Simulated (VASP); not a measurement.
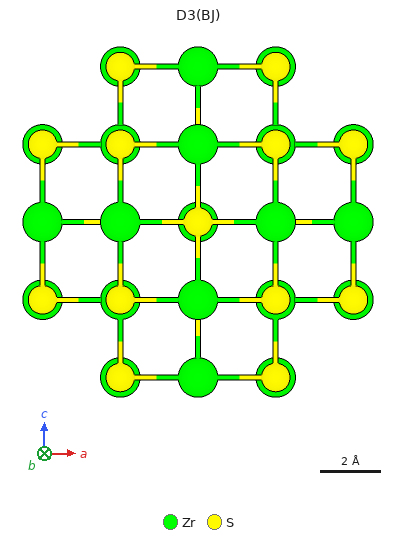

Solid ZrS (set up in Fm-3m), relaxed (cell and atoms) with several dispersion corrections. The picture shows the result with D3(BJ). Style: ball-and-stick. Shown: the conventional cell (4 times the calculation's cell), along the b axis. Lengths and directions refer to the drawn axes.

Computed with VASP 6.6.1: BLYP, VASP PAW PBE potentials, recommended. (plane-wave cutoff 600 eV; k-point mesh 9 × 9 × 9; occupations fermi-dirac; smearing width 0.05 eV; no spin polarisation)

```json
{"dispersion correction": "D3(BJ)", "volume (Å³/atom)": "17.413", "a (Å)": "5.184"}
{"dispersion correction": "D4", "volume (Å³/atom)": "?", "a (Å)": "?"}
{"dispersion correction": "none", "volume (Å³/atom)": "18.899", "a (Å)": "5.327"}
{"dispersion correction": "D3", "volume (Å³/atom)": "18.145", "a (Å)": "5.256"}
```

One row is withheld. What does the calculation give there?

With D4 the volume falls between D3(BJ) (17.413) and D3 (18.145). The calculation gives 18.036 Å³/atom (a = 5.245 Å). In order of volume: D3(BJ) < D4 < D3 < none; the spread is 8.5 %.

Wall-clock times with 2 atoms in the input: BLYP+D4 cell relaxation, 1.8 min; BLYP+D3(BJ) cell relaxation, 2.2 min; BLYP cell relaxation, 2.7 min; BLYP+D3 cell relaxation, 3.3 min. They ran on one MPI rank of Intel Xeon Platinum 8488C (Sapphire Rapids). Each time covers all that its run computed. The hosts were shared with other jobs, which can slow a run.
